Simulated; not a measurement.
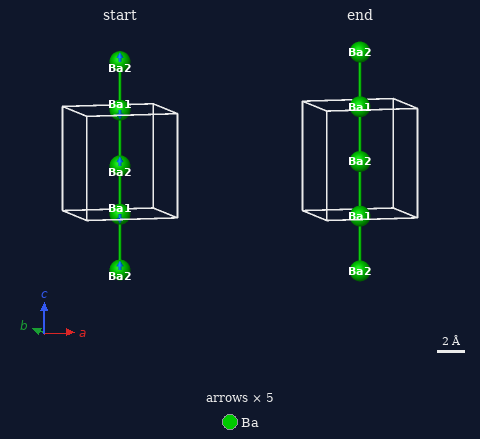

The structure of a wire of composition Ba before (left) and after (right) a relaxation, at one scale. The blue arrows give the displacements (the part carried along by the change of the cell is left out), magnified 5 times.

A ball-and-stick model of the cell of the calculation, with the vacuum cut short, seen slightly off an axis.

Case: dimerised chain of atoms.

All numbers below come from DFT PBE, scalar-relativistic, plane waves, PAW.

Input file:
```yaml
crystal:
  lattice:
    - [9.0, 0.0, 0.0]
    - [0.0, 9.3, 0.0]
    - [0.0, 0.0, 7.8144936285]
  atoms:
    - { symbol: Ba, position: [0.5, 0.5, 0.0], spin: 0.5 }
    - { symbol: Ba, position: [0.5, 0.5, 0.465], spin: 0.5 }
basis:
  ecutwfc: 420
kpoints:
  mp_grid: { grid: [1, 1, 9] }
hamiltonian:
  xc: pbe
scf:
  occupations: { method: gaussian, width: 0.05 }
output:
  forces: true
  stress: true
  eigenvalues: true
  populations: true
  write_density: true
  write_potential: true
  elf: true
  volumetric_format: npy
magnetization:
  spin_polarized: true
relax:
  adjacent_minimum: "off"
  f_tol: 0.01
  max_steps: 45
  cell: { fix: [a, b, alpha, beta, gamma], stress_tol: 0.03 }
```

Run as
```bash
dft run input.yaml --threads 2 --pin off --max-ram 5120MiB --backend cpu --events-out ev --progress --plain --runs-dir out
```

### Describe what moved and what it gained.

The largest moves relative to the layer's centre, 0.14 Å, are those of Ba1 and Ba2. Along the periodic axis the drawn cell goes c 7.814 → 8.208 Å (+5.0 %). Near-neighbour distances that change, for instance: Ba1–Ba2 3.634 → 4.104 Å, Ba1–Ba2 (another image) 4.181 → 4.105 Å. Over 3 accepted moves (4 points after the start) the energy falls by 70.3 meV per cell of the calculation. The largest force component goes from 0.22 to 0.00023 eV/Å. At 1 point the geometry stayed and the basis and grid were re-selected for the new cell (energy shift of 0.1 meV per cell of the calculation at most each time).

Limits of the set-up: the k-point mesh may be coarse for a cell with partly filled bands.

Run time: a run of the PBE cell relaxation behind this (2 atoms in its input) took 33 s of wall time on 2 threads of Arm Neoverse V2. The host was shared, so the time is rough. The program was a development build.
